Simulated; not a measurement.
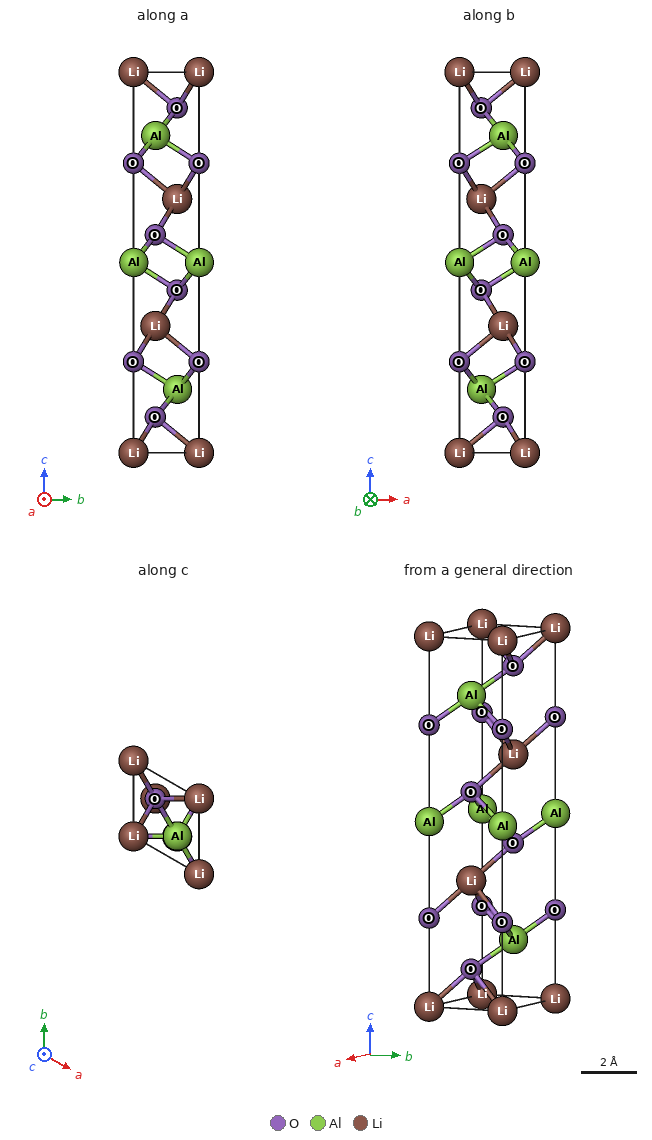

A ball-and-stick picture of a crystal structure, seen along the a axis, along the b axis, along the c axis and from a general direction. One drawn cell (a repeat of the simulation cell) is framed, with atoms on its boundary repeated.

The lattice constants are a = 2.772 Å, b = 2.772 Å, c = 13.945 Å, α = 90.00°, β = 90.00°, γ = 120.00°.

Q: Which compound is drawn?

A: LiAlO2. The cell holds 3 Li, 3 Al, 6 O, counting shared atoms by their share.

Q: Is the bonded network molecular, chain-like, layered or three-dimensional?

A: With all bonds counted the structure is a three-dimensional framework. Leaving out the bonds to Li, what remains is AlO2 layers parallel to (001).

Q: What pseudo-symmetry does the cell have?

A: Strictly the space group is Cm (No. 8, within 0.01 Å). It is a distorted form of a rhombohedral (trigonal R) structure, space group R-3m (No. 166) within 0.25 Å: α-NaFeO₂ type.

The cell started as a structure listed in the Materials Project. The cell was then strained or its atoms displaced on purpose. An electronic-structure calculation with the program was run on it.

Cost: the LDA single point behind this (4 atoms in its input) took 7.4 s of wall time on one thread (processor not recorded). The program was a development build.
